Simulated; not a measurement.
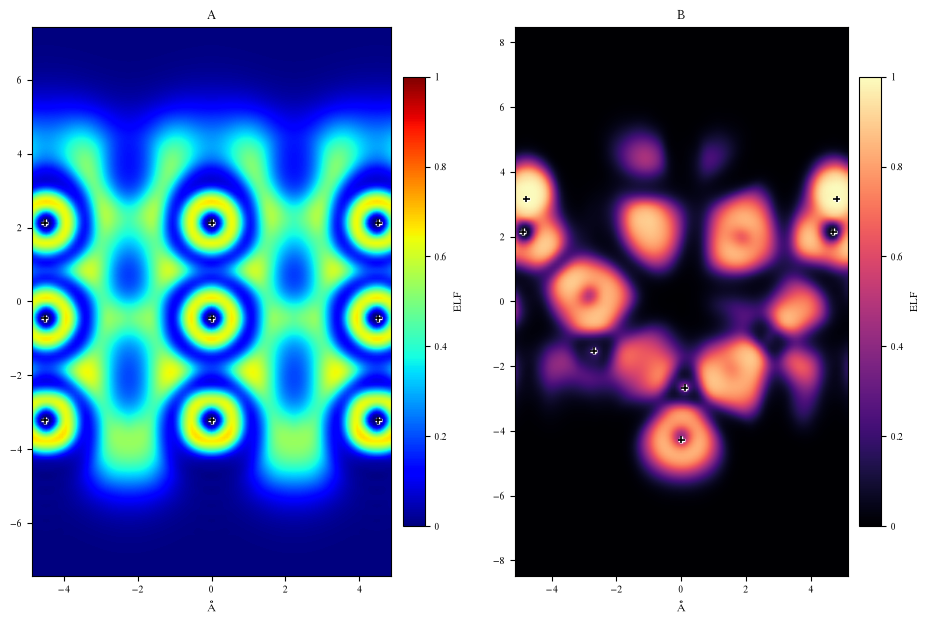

The electron localisation function of 2 systems, each on a plane through atoms (crosses mark nuclei in the plane).

Method: DFT PBE+D3(BJ), scalar-relativistic, plane waves, PAW.

System 1: Ti (slab), the (100) plane of the calculation cell, a cut from vacuum to vacuum. Relaxed with some atoms or directions held in place (force components of up to 1.5 eV/Å remain); computed without spin polarisation.

```
Ti
1.0
     4.51814    0.00000    0.00000
    -2.25907    3.91282    0.00000
     0.00000    0.00000   23.45582
Ti
8
Direct
  0.66667 0.33333 0.36238
  0.33333 0.66667 0.40170
  0.00000 0.00000 0.44102
  0.66667 0.33333 0.48034
  0.33333 0.66667 0.52463
  0.00000 0.00000 0.57189
  0.66667 0.33333 0.59064
  0.33333 0.66667 0.63701
```

System 2: Si3HN4F (slab), the (110) plane of the calculation cell, a cut from vacuum to vacuum. Relaxed with some atoms or directions held in place (force components of up to 0.9 eV/Å remain).

```cif
data_structure
_symmetry_space_group_name_H-M 'P 1'
_symmetry_Int_Tables_number 1
_cell_length_a 5.8227
_cell_length_b 7.6187
_cell_length_c 24.5829
_cell_angle_alpha 90.000
_cell_angle_beta 90.000
_cell_angle_gamma 90.000
_cell_volume 1090.54
loop_
_atom_site_label
_atom_site_type_symbol
_atom_site_fract_x
_atom_site_fract_y
_atom_site_fract_z
_atom_site_occupancy
Si1 Si 0.12554 0.47095 0.39097 1
Si2 Si 0.62554 0.47095 0.39097 1
N1 N 0.37554 0.00000 0.41053 1
N2 N 0.87554 0.00000 0.41053 1
N3 N 0.37554 0.36491 0.41144 1
N4 N 0.87554 0.36491 0.41144 1
N5 N 0.12554 0.67991 0.41947 1
N6 N 0.62554 0.67991 0.41947 1
Si3 Si 0.37554 0.79014 0.43769 1
Si4 Si 0.87554 0.79014 0.43769 1
Si5 Si 0.37554 0.18080 0.45328 1
Si6 Si 0.87554 0.18080 0.45328 1
N7 N 0.12554 0.18500 0.49198 1
N8 N 0.62554 0.18500 0.49198 1
N9 N 0.37554 0.81457 0.50787 1
N10 N 0.87554 0.81457 0.50787 1
Si7 Si 0.12554 0.82361 0.54681 1
Si8 Si 0.62554 0.82361 0.54681 1
Si9 Si 0.12554 0.21542 0.56226 1
Si10 Si 0.62554 0.21542 0.56226 1
N11 N 0.37554 0.32663 0.58096 1
N12 N 0.87554 0.32663 0.58096 1
N13 N 0.12554 0.64245 0.59039 1
N14 N 0.62554 0.64245 0.59039 1
N15 N 0.12554 0.00617 0.58754 1
N16 N 0.62554 0.00617 0.58754 1
Si11 Si 0.37554 0.53508 0.60838 1
Si12 Si 0.87554 0.53508 0.60838 1
F1 F 0.12554 0.48923 0.32608 1
F2 F 0.62554 0.48923 0.32608 1
H1 H 0.37554 0.01870 0.36972 1
H2 H 0.87554 0.01870 0.36972 1
H3 H 0.12554 0.98679 0.62840 1
H4 H 0.62554 0.98679 0.62840 1
F3 F 0.37554 0.51389 0.67331 1
F4 F 0.87554 0.51389 0.67331 1
```

Q: Match each panel to its system.

A: Panel A is system 1, Ti: the plane holds Ti. Ti–Ti (2.59 Å): the ELF is about 0.20 at the midpoint: no shared electron pair shows on this line. Panel B is system 2, Si3HN4F: the plane holds Si, N, F and H. N–H (1.02 Å): the ELF climbs to about 1 towards the hydrogen, as it does in any bond to H (an ordinary covalent bond to hydrogen).

Run times: of two timed runs behind this (PBE+D3(BJ) relaxation; inputs of 8 to 36 atoms), the shorter needed 28 s of wall time and the longer 48 s, on 4 threads of Intel Xeon 6975P-C (Granite Rapids). Launch command: `dft run input.yaml --threads 4 --pin off --max-ram 10240MiB --backend cpu --events-out ev --progress --plain --runs-dir out`. The hosts were shared, and the program was a development build.
